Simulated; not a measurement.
# Energy of CsCdCl₃ along a strain of the cell

System: CsCdCl₃ (5 atoms in the cell).
Method: DFT LDA, scalar-relativistic, plane waves, PAW, no spin polarisation.

The 7 runs differ only in the geometry, by a strain of the cell at fixed fractional positions. Against run 4, the strain is εzz = η. The structure derives from an entry of the Crystallography Open Database.

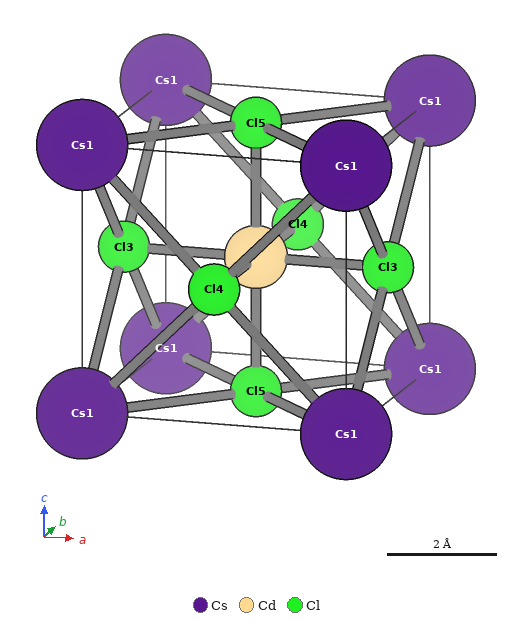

Figure 1. The structure of run 4 (ball-and-stick view of the cell of the calculation, seen slightly off an axis; atoms are numbered from 1 in the order of the input). An atom can appear more than once, as a periodic image.

## Input of run 4
```yaml
crystal:
  lattice:
    - [5.1121726469, 0.0, 0.0]
    - [0.0, 5.1121726469, 0.0]
    - [0.0, 0.0, 5.1121726469]
  atoms:
    - { symbol: Cs, position: [0.0, 0.0, 0.0] }
    - { symbol: Cd, position: [0.5, 0.5, 0.5] }
    - { symbol: Cl, position: [0.0, 0.5, 0.5] }
    - { symbol: Cl, position: [0.5, 0.0, 0.5] }
    - { symbol: Cl, position: [0.5, 0.5, 0.0] }
basis:
  ecutwfc: 420
kpoints:
  mp_grid: { grid: [6, 6, 6] }
  band_path: { path: [VBM, CBM], npoints: 2 }
hamiltonian:
  xc: lda
scf:
  occupations: { method: gaussian, width: 0.02 }
output:
  forces: true
  stress: true
  eigenvalues: true
checkpoint:
  read: start.run
  write: ck
  compress: false
  write_wavefunctions: false
  write_every: 100000
```

Command:
```bash
dft run input.yaml --threads 1 --pin off --max-ram 2560MiB --backend cpu --events-out ev --progress --plain --runs-dir out
```

Run 5 differs from it as follows:
```diff
-    - [0.0, 0.0, 5.1121726469]
+    - [0.0, 0.0, 5.2144160999]
```

## Results, with one run withheld

| run | strain parameter η (%) | free energy per atom, from the lowest run given (meV) | pressure (GPa) | gap on the mesh (eV) |
| --- | --- | --- | --- | --- |
| 1 | −6.0000 | 29.35 | 3.44 | 1.53 |
| 2 | −4.0000 | 12.17 | 2.09 | 1.55 |
| 3 | −2.0000 | 2.87 | 0.97 | 1.57 |
| 4 | 0.0000 | 0.00 | 0.03 | 1.59 |
| 5 | 2.0000 | ? | ? | ? |
| 6 | 4.0000 | 8.82 | −1.40 | 1.45 |
| 7 | 6.0000 | 18.62 | −1.94 | 1.40 |

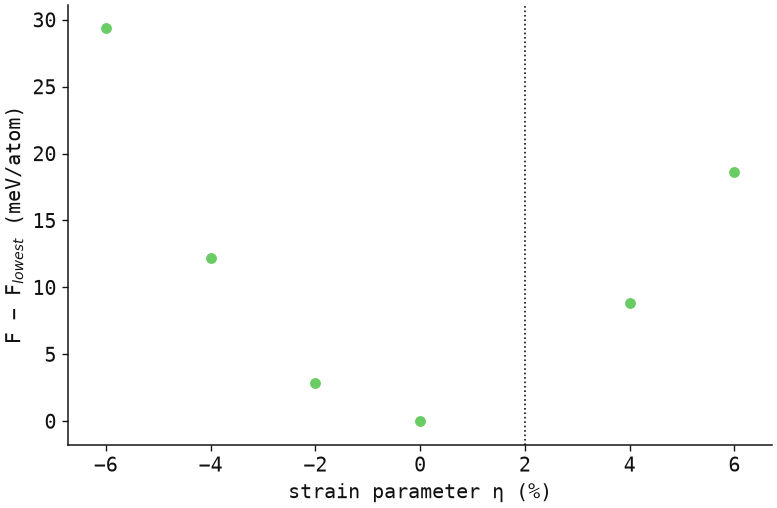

Figure 2. Free energy per atom of the runs given; the dotted line marks run 5.

Fit the runs given and predict run 5.

A cubic polynomial in the coordinate, fitted to the 6 runs given, misses them by at most 0.10 meV per atom. With x = η + 0.3333, it reads F = −0.0020173 − 0.49473 x + 0.69129 x² − 0.023668 x³ (meV per atom). At run 5 it gives 2.31 meV per atom, and the run itself gives 2.33. The fit has its minimum at η = 0.0314 %. The gap on the mesh lies between 1.40 eV (run 7) and 1.59 eV (run 4); run 5 has 1.52 eV. These are gaps of this functional on this mesh, which can miss the band edges; they aren't the measured gap.

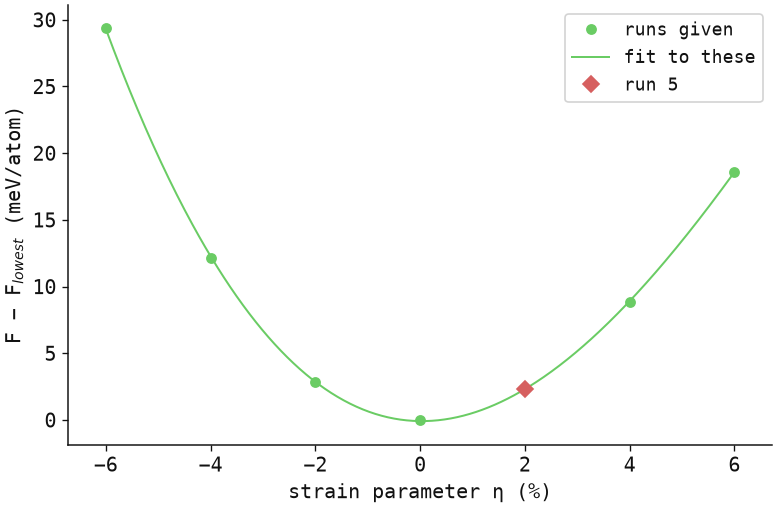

Figure 3. The fit and the withheld run.

## Output, shortened to warnings, some set-up lines, iterations and results (run 5)
```
Basis set: ecut = 420 eV, 2633 PW (Γ)
Symmetry: 16 space group operations
k-points: 40 of 216
Initial density: read from a saved state, or passed on in memory by an earlier SCF of this step, an earlier step, the calling program or the single point that the run made first
[...]
SCF iter   1: F=—  HF=-16762.458145 eV  |F-HF|=—  |Δ(HF+E_count)|=         —  Δρ=2.00e-6  dr2=1.01e-8  ethr=2.93e-7  ⟨swp⟩=3.0  Hψ=8908  notcnv=0
SCF iter   2: F=—  HF=-16762.458147 eV  |F-HF|=—  |Δ(HF+E_count)|=   1.82e-6  Δρ=1.28e-6  dr2=4.26e-9  ethr=2.03e-11  ⟨swp⟩=7.7  Hψ=5334  notcnv=0
SCF iter   3: F=-16762.458147 eV  HF=-16762.458147 eV  |F-HF|=6.84e-10  |Δ(HF+E_count)|=  3.09e-10  Δρ=8.18e-7  dr2=1.05e-9  ethr=8.53e-12  ⟨swp⟩=2.0  Hψ=3689  notcnv=0
SCF 1 converged in 3 iterations: F = -16762.458147 eV  dr2 = 1.05e-9
NSCF: frozen V_eff on 40 k-points
NSCF: frozen V_eff on 40 k-points
NSCF: frozen V_eff on 40 k-points
NSCF: frozen V_eff on 40 k-points
NSCF: frozen V_eff on 5 k-points
NSCF: frozen V_eff on 10 k-points
NSCF: frozen V_eff on 10 k-points
NSCF: frozen V_eff on 10 k-points
NSCF: frozen V_eff on 10 k-points
NSCF: frozen V_eff on 5 k-points
NSCF: frozen V_eff on 3 k-points
SCF converged after 3 iterations
Free energy (F): -16762.458147 eV
Harris-Foulkes:  -16762.458147 eV  (|F-HF|=6.84e-10)
Internal energy: -16762.458147 eV  (E = F + TS)
E sigma→0 (E₀):  -16762.458147 eV
Fermi energy:    4.918232 eV
--- Per-component energies (eV) ---
  E_band       = -613.876621
  E_kinetic    = 1132.005474
  E_local      = -5585.155723  (includes V_loc(G=0)·N_el)
  E_nonlocal   = 166.093476
  E_hartree    = 2473.746129
  E_xc         = -666.282653
  E_vxc        = -712.650562  (∫ρ·V_xc dr)
  E_paw        = -10727.641653  (= ΣΔE_a)
  E_vpaw       = -561.663930  (= ΣTr[D̂ρ^β])
  E_aug_tail   = 0.000305  (compensation charges beyond the density's cutoff)
  E_ewald      = -3556.832101
  E_core_change = 1.608600  (= ΣΔE_core)
  E_smearing   = -0.000000  (= −TS)
  E_closure    = 0.000000  (closes the sum)
  Σ components = -16762.458147   (vs F -16762.458147, Δ=0.00e0)
--- Forces (eV/Å), atoms counted from 1 ---
  atom   1  Cs    -0.00000000     0.00000000     0.00000000
  atom   2  Cd     0.00000000     0.00000000     0.00000000
  atom   3  Cl     0.00000000     0.00000000     0.00000000
  atom   4  Cl    -0.00000000     0.00000000     0.00000000
  atom   5  Cl     0.00000000     0.00000000     0.00000000
  max |Σ_I F_I| component: 1.36e-28 eV/Å
--- Stress (GPa, compression-positive) ---
       -0.449873       0.000000       0.000000
        0.000000      -0.449873       0.000000
        0.000000       0.000000      -1.368896
  P = ⅓ Tr σ = -0.7562 GPa (-7.562 kbar)
```

Timing: 7 timed runs behind this (inputs of 5 atoms) needed 13 to 20 s of wall time each (median 19 s), on one thread of Arm Neoverse V1 or Arm Neoverse V2. The hosts were shared, and the program was a development build.
